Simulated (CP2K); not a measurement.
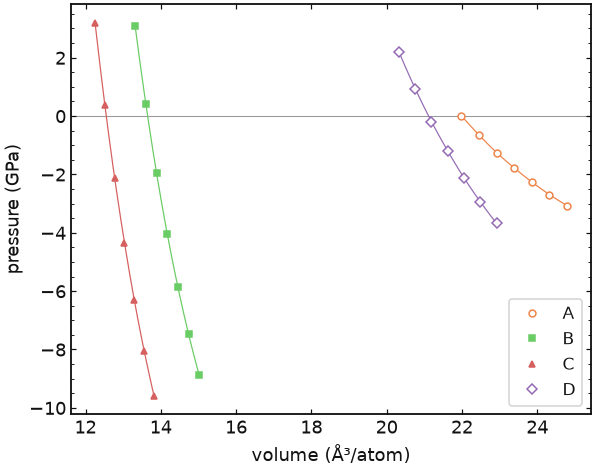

The picture above shows the pressure against volume, with one curve for each compound, for CdF₂, HgF₂, Mg₂Ge and Na₂S (all in space group Fm-3m (No. 225)). The labels are replaced by letters.

Calculation (CP2K 2026.2): DFT in Gaussian orbitals with a plane-wave density, no spin polarisation; energies at scaled volumes of the given cell, shape and fractions fixed, counted from the fit's minimum, third-order Birch-Murnaghan fit. Level: LDA.

| setting | value |
| --- | --- |
| occupations | Fermi–Dirac |
| potentials | GTH PADE with UZH TZVP basis |

Which letter stands for which compound?

Answer. A: Na2S; B: HgF2; C: CdF2; D: Mg2Ge.

Limits of the calculation: the fit and the printed pressures don't fully agree, or the minimum lies near the end of the range (Na2S); spin-orbit coupling left out, heavy elements (HgF2).

Cost: 4 timed runs behind this (LDA equation of state; inputs of 3 atoms) needed 3.7 to 9.6 min of wall time each, on one thread of various AMD EPYC, Arm Neoverse and Intel Xeon processors. The hosts were shared, so the times are rough.
